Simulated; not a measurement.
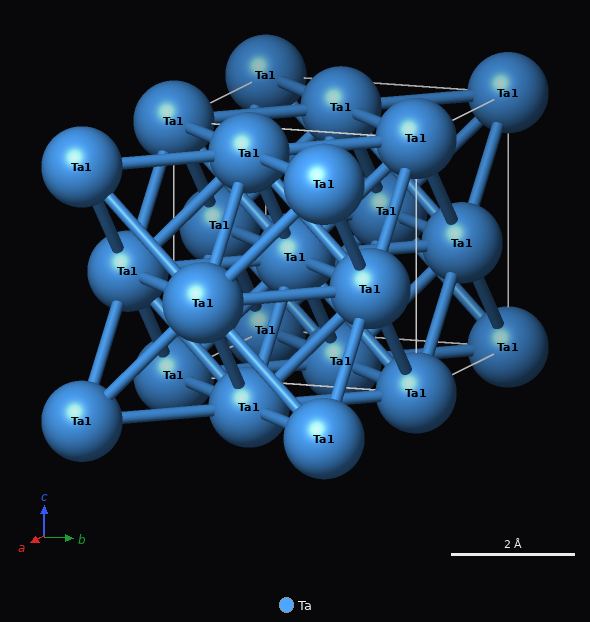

Figure 1. The structure as given in the input (ball-and-stick view of the cell 4 times as large as that of the calculation, set on its symmetry axes, repeated 2 × 1 × 1, seen slightly off an axis; atoms are numbered from 1 in the order of the input). Near neighbours in the crystal (not all of them lie inside the picture): Ta has 12 Ta at 2.98 Å.

## What a change does: single-point calculation on Ta

System: Ta (Fm-3m, 1 atom in the cell).
Method of run 1: DFT r2SCAN, scalar-relativistic, plane waves, PAW, no spin polarisation.

The structure derives from an entry of the Crystallography Open Database. Text and figures count atoms from 1; the logs count them from 0 in places.

## The input, run 1
```yaml
crystal:
  lattice:
    - [0.0, 2.11, 2.11]
    - [2.11, 0.0, 2.11]
    - [2.11, 2.11, 0.0]
  atoms:
    - { symbol: Ta, position: [0.0, 0.0, 0.0] }
basis:
  ecutwfc: 500
kpoints:
  mp_grid: { grid: [22, 22, 22] }
hamiltonian:
  xc: r2scan
scf:
  occupations: { method: gaussian, width: 0.15 }
output:
  forces: true
  stress: true
  eigenvalues: true
```

Command:
```bash
dft run input.yaml --threads 1 --pin off --max-ram 2560MiB --backend cpu --events-out ev --progress --plain --runs-dir out
```

Hardware: 1 thread of Intel Xeon @ 2.50GHz (Skylake/Cascade Lake), 189 GiB of memory available, shared host.

## Output, shortened to warnings, some set-up lines, iterations and results (run 1)
```
Basis set: ecut = 500 eV, 531 PW (Γ), exchange–correlation on 96×96×96 points (64 copies of the dense FFT grid, shifted against one another)
Symmetry: 48 space group operations
k-points: 328 of 10648
Initial density: superposition of atomic densities (neutral atoms: chi_scale 0, normalization atom), corrected by the library's trained network
[...]
SCF iter   1: F=—  HF=-9944.062227 eV  |F-HF|=—  |Δ(HF+E_count)|=         —  Δρ=6.79e-3  dr2=2.63e-3  dr2_τ=1.56e-2  ethr=1.77e-3  ⟨swp⟩=5.1  Hψ=21025  notcnv=0
SCF iter   2: F=—  HF=-9944.079913 eV  |F-HF|=—  |Δ(HF+E_count)|=   1.77e-2  Δρ=4.24e-3  dr2=1.16e-3  dr2_τ=3.01e-4  ethr=2.02e-5  ⟨swp⟩=2.7  Hψ=8182  notcnv=0
SCF iter   3: F=—  HF=-9944.080939 eV  |F-HF|=—  |Δ(HF+E_count)|=   1.03e-3  Δρ=1.25e-3  dr2=1.35e-4  dr2_τ=5.05e-5  ethr=8.90e-6  ⟨swp⟩=2.0  Hψ=5330  notcnv=0
SCF iter   4: F=—  HF=-9944.081029 eV  |F-HF|=—  |Δ(HF+E_count)|=   9.04e-5  Δρ=3.62e-4  dr2=1.10e-5  dr2_τ=2.24e-6  ethr=1.04e-6  ⟨swp⟩=2.0  Hψ=5323  notcnv=0
SCF iter   5: F=—  HF=-9944.081034 eV  |F-HF|=—  |Δ(HF+E_count)|=   4.84e-6  Δρ=1.09e-4  dr2=1.00e-6  dr2_τ=1.88e-7  ethr=8.49e-8  ⟨swp⟩=1.5  Hψ=4272  notcnv=0
SCF iter   6: F=-9944.081034 eV  HF=-9944.081034 eV  |F-HF|=9.95e-10  |Δ(HF+E_count)|=   4.22e-7  Δρ=6.03e-6  dr2=3.28e-9  dr2_τ=5.87e-11  ethr=7.69e-10  ⟨swp⟩=3.9  Hψ=14514  …
SCF 1 converged in 6 iterations: F = -9944.081034 eV  dr2 = 3.28e-9
SCF converged after 6 iterations
Free energy (F): -9944.081034 eV
Harris-Foulkes:  -9944.081034 eV  (|F-HF|=9.95e-10)
Internal energy: -9944.068332 eV  (E = F + TS)
E sigma→0 (E₀):  -9944.074683 eV
Entropy (-TS):   -0.012702 eV (-12.702 meV/atom)
Fermi energy:    18.016106 eV
--- Per-component energies (eV) ---
  E_band       = -128.257022
  E_kinetic    = 365.646783
  E_local      = -571.247218  (includes V_loc(G=0)·N_el)
  E_nonlocal   = 14.234168
  E_hartree    = 196.624676
  E_xc         = -203.966856
  E_vxc        = -221.288183  (∫ρ·V_xc dr)
  E_paw        = -8422.631454  (= ΣΔE_a)
  E_vpaw       = -119.946780  (= ΣTr[D̂ρ^β])
  E_aug_tail   = 0.000083  (compensation charges beyond the density's cutoff)
  E_vtau       = 11.095366  (kinetic-family band-sum trace: ∫τ·v_τ [+ j·A + Jᵃ·Aᵃ] dr)
  E_ewald      = -1321.972233
  E_core_change = -0.756280  (= ΣΔE_core)
  E_smearing   = -0.012702  (= −TS)
  E_closure    = 0.000000  (closes the sum)
  Σ components = -9944.081034   (vs F -9944.081034, Δ=0.00e0)
--- Forces (eV/Å), atoms counted from 1 ---
  atom   1  Ta    -0.00000000     0.00000000     0.00000000
  max |Σ_I F_I| component: 7.19e-33 eV/Å
--- Stress (GPa, compression-positive) ---
       -1.660024       0.000000       0.000000
       -0.000000      -1.660024       0.000000
        0.000000      -0.000000      -1.660024
  P = ⅓ Tr σ = -1.6600 GPa (-16.600 kbar)
```

For run 2 the input was changed thus:
```diff
-  mp_grid: { grid: [22, 22, 22] }
+  mp_grid: { grid: [20, 20, 20] }
+  write_density: true
+  write_potential: true
+  elf: true
+  volumetric_format: npy
```

Predict how the results change.

The free energy of run 2 is 0.7 meV per atom lower, which measures how much it depends on this numerical setting. The number of SCF iterations is the same. The irreducible k-points go from 328 to 256.

## Output, shortened to warnings, some set-up lines, iterations and results (run 2)
```
Basis set: ecut = 500 eV, 531 PW (Γ), exchange–correlation on 96×96×96 points (64 copies of the dense FFT grid, shifted against one another)
Symmetry: 48 space group operations
k-points: 256 of 8000
Initial density: superposition of atomic densities (neutral atoms: chi_scale 0, normalization atom), corrected by the library's trained network
[...]
SCF iter   1: F=—  HF=-9944.062981 eV  |F-HF|=—  |Δ(HF+E_count)|=         —  Δρ=6.75e-3  dr2=2.60e-3  dr2_τ=1.56e-2  ethr=1.77e-3  ⟨swp⟩=5.1  Hψ=16408  notcnv=0
SCF iter   2: F=—  HF=-9944.080587 eV  |F-HF|=—  |Δ(HF+E_count)|=   1.76e-2  Δρ=4.22e-3  dr2=1.14e-3  dr2_τ=3.00e-4  ethr=2.00e-5  ⟨swp⟩=2.7  Hψ=6388  notcnv=0  defer=1
SCF iter   3: F=—  HF=-9944.081602 eV  |F-HF|=—  |Δ(HF+E_count)|=   1.02e-3  Δρ=1.24e-3  dr2=1.32e-4  dr2_τ=5.10e-5  ethr=8.79e-6  ⟨swp⟩=2.0  Hψ=4149  notcnv=0  defer=1
SCF iter   4: F=—  HF=-9944.081692 eV  |F-HF|=—  |Δ(HF+E_count)|=   8.99e-5  Δρ=3.60e-4  dr2=1.08e-5  dr2_τ=2.19e-6  ethr=1.02e-6  ⟨swp⟩=2.0  Hψ=4152  notcnv=0  defer=1
SCF iter   5: F=—  HF=-9944.081697 eV  |F-HF|=—  |Δ(HF+E_count)|=   4.98e-6  Δρ=1.06e-4  dr2=9.59e-7  dr2_τ=1.77e-7  ethr=8.33e-8  ⟨swp⟩=1.6  Hψ=3444  notcnv=0  defer=1
SCF iter   6: F=-9944.081698 eV  HF=-9944.081698 eV  |F-HF|=1.08e-9  |Δ(HF+E_count)|=   4.11e-7  Δρ=6.09e-6  dr2=3.23e-9  dr2_τ=7.87e-11  ethr=7.69e-10  ⟨swp⟩=7.3  Hψ=16361  …
SCF 1 converged in 6 iterations: F = -9944.081698 eV  dr2 = 3.23e-9
SCF converged after 6 iterations
Free energy (F): -9944.081698 eV
Harris-Foulkes:  -9944.081698 eV  (|F-HF|=1.08e-9)
Internal energy: -9944.069314 eV  (E = F + TS)
E sigma→0 (E₀):  -9944.075506 eV
Entropy (-TS):   -0.012384 eV (-12.384 meV/atom)
Fermi energy:    18.010913 eV
--- Per-component energies (eV) ---
  E_band       = -128.261303
  E_kinetic    = 365.637585
  E_local      = -571.240202  (includes V_loc(G=0)·N_el)
  E_nonlocal   = 14.237012
  E_hartree    = 196.620145
  E_xc         = -203.965453
  E_vxc        = -221.287184  (∫ρ·V_xc dr)
  E_paw        = -8422.629971  (= ΣΔE_a)
  E_vpaw       = -119.944178  (= ΣTr[D̂ρ^β])
  E_aug_tail   = 0.000083  (compensation charges beyond the density's cutoff)
  E_vtau       = 11.095824  (kinetic-family band-sum trace: ∫τ·v_τ [+ j·A + Jᵃ·Aᵃ] dr)
  E_ewald      = -1321.972233
  E_core_change = -0.756280  (= ΣΔE_core)
  E_smearing   = -0.012384  (= −TS)
  E_closure    = 0.000000  (closes the sum)
  Σ components = -9944.081698   (vs F -9944.081698, Δ=0.00e0)
--- Forces (eV/Å), atoms counted from 1 ---
  atom   1  Ta    -0.00000000     0.00000000    -0.00000000
  max |Σ_I F_I| component: 8.22e-33 eV/Å
--- Stress (GPa, compression-positive) ---
       -1.671554      -0.000000      -0.000000
        0.000000      -1.671554       0.000000
       -0.000000       0.000000      -1.671554
  P = ⅓ Tr σ = -1.6716 GPa (-16.716 kbar)
```

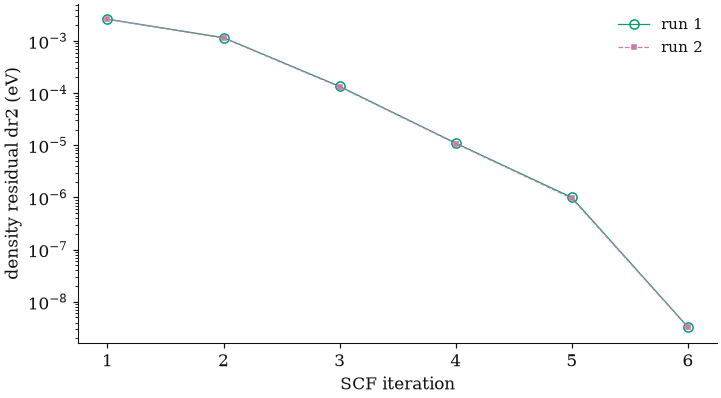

Figure 2. Convergence of the two runs: density residual dr2 against the SCF iteration. Run 1 takes 6 iterations in all, and run 2 takes 6.

## The two runs side by side

```tsv
quantity	run 1	run 2
outcome	converged	converged
free energy per atom (eV)	−9944.0810	−9944.0817
energy per atom, smearing taken to zero (eV)	−9944.0747	−9944.0755
gap on the mesh (eV)	0.00	0.00
pressure (GPa)	−1.66	−1.67
largest force (eV/Å)	0.000	0.000
SCF iterations	6	6
irreducible k-points	328	256
plane waves at Γ	531	531
wall time (shared host)	16 s	19 s
```

For both runs: Spin–orbit coupling is left out, which matters for Ta.
